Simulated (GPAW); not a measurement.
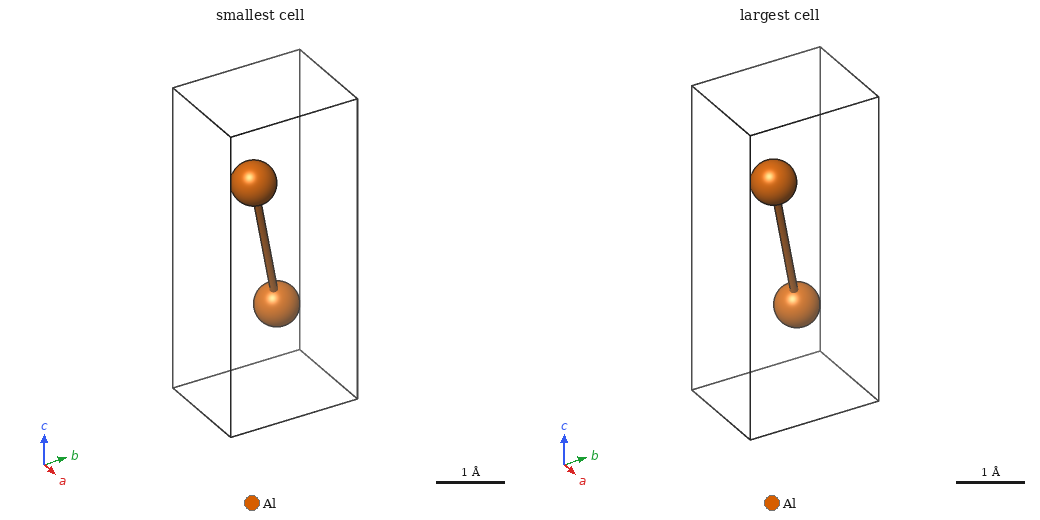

Al, hexagonal close-packed (Mg type), space group P6₃/mmc (No. 194), relaxed (cell and atoms, zero pressure) with five choices of dispersion term on top of PBEsol; the smallest and the largest of the relaxed conventional cells are drawn to one scale (sticks follow a distance rule). The start was a structure listed in the Materials Project. This isn't the form of Al at room conditions, which is fcc.

Alike in all runs: GPAW 26.7.0; functional PBEsol; potentials PAW data sets generated in the run's folder for this functional; cutoff 600 eV; k mesh 11 × 11 × 6 on the run's cell of 2 atoms; occupations fermi-dirac, width 0.05 eV; no spin polarisation; no spin-orbit coupling. All runs are metallic.

```tsv
level	volume (Å³/atom)	a (Å)	c (Å)
D3(BJ)-ATM	15.79	2.805	4.636
none	16.34	2.835	4.694
D3	16.01	2.817	4.658
D3(BJ)	15.74	2.801	4.631
D4	?	?	?
```

**Fill in the row of D4.**

Volume 15.95 Å³/atom; a 2.814 Å; c 4.651 Å. That is between D3(BJ)-ATM and D3 in volume.

**Order the levels by the relaxed volume, smallest first.**

D3(BJ) (15.74 Å³/atom), D3(BJ)-ATM (15.79 Å³/atom), D4 (15.95 Å³/atom), D3 (16.01 Å³/atom), none (16.34 Å³/atom). Rows within a few tenths of a per cent can't be told apart.

Caveat: the grids may change between steps; pairwise dispersion terms can overbind metals strongly.

Cost: 5 timed runs behind this (inputs of 2 atoms) needed 34 to 47 s of wall time each (median 37 s), on one thread of Intel Xeon 6975P-C (Granite Rapids). Among them: PBEsol+D3(BJ) cell relaxation, 34 s; PBEsol+D3 cell relaxation, 37 s; PBEsol+D4 cell relaxation, 40 s; PBEsol cell relaxation, 47 s. The times give a sense of scale, and aren't a controlled comparison. The hosts were shared, so the times are rough.
